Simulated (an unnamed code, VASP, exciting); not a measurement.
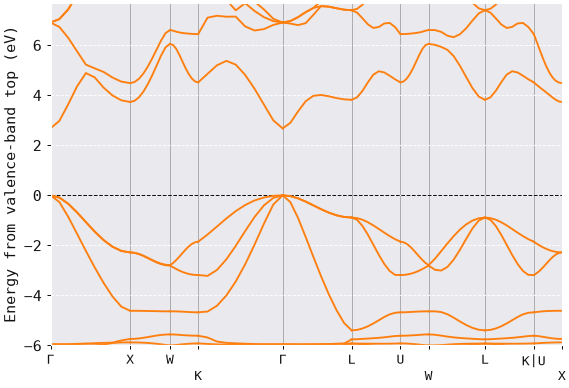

Band structure. Energies are counted from the top of the valence band.

Which system does the plot belong to?
A. AlB2-type MgB₂, space group P6/mmm, 3 atoms in the cell (a = 3.061 Å, c = 3.506 Å (hexagonal axes)); PBE
B. zincblende ZnS, space group F-43m, 2 atoms in the primitive cell (cubic a = 5.404 Å); r2SCAN
C. rocksalt MnO, space group Fm-3m, 2 atoms in the primitive cell, volume scaled by a factor 0.96 (cubic a = 4.384 Å); B86bPBE
D. CsCl-type TiCo, space group Pm-3m, 2 atoms in the cell (cubic a = 2.986 Å); PBEsol

B. The bands leave a gap. The gap along this path is 2.67 eV and direct: both edges lie at Γ. Three bands meet at the valence-band top at Γ: it is triply degenerate (spin aside). The top valence band spans 2.8 eV and the lowest conduction band 3.4 eV. A face-centred cubic lattice: the path Γ–X–W–K–Γ–L–U–W–L–K|U–X runs through the special points of its Brillouin zone.

Method: r2SCAN, VASP PAW PBE potentials, release 64 (Zn, S), no spin polarisation, no spin-orbit coupling, 10×10×10 k mesh, 520 eV cutoff, Gaussian smearing of 0.02 eV (VASP 6.6.1).

The PAW data sets were made with another functional. LDA, GGA and most meta-GGA functionals understate gaps.

Timing: PBEsol band structure in the unnamed code, 17 s on 2 threads. The hosts were shared, and one program was a development build of the unnamed code.
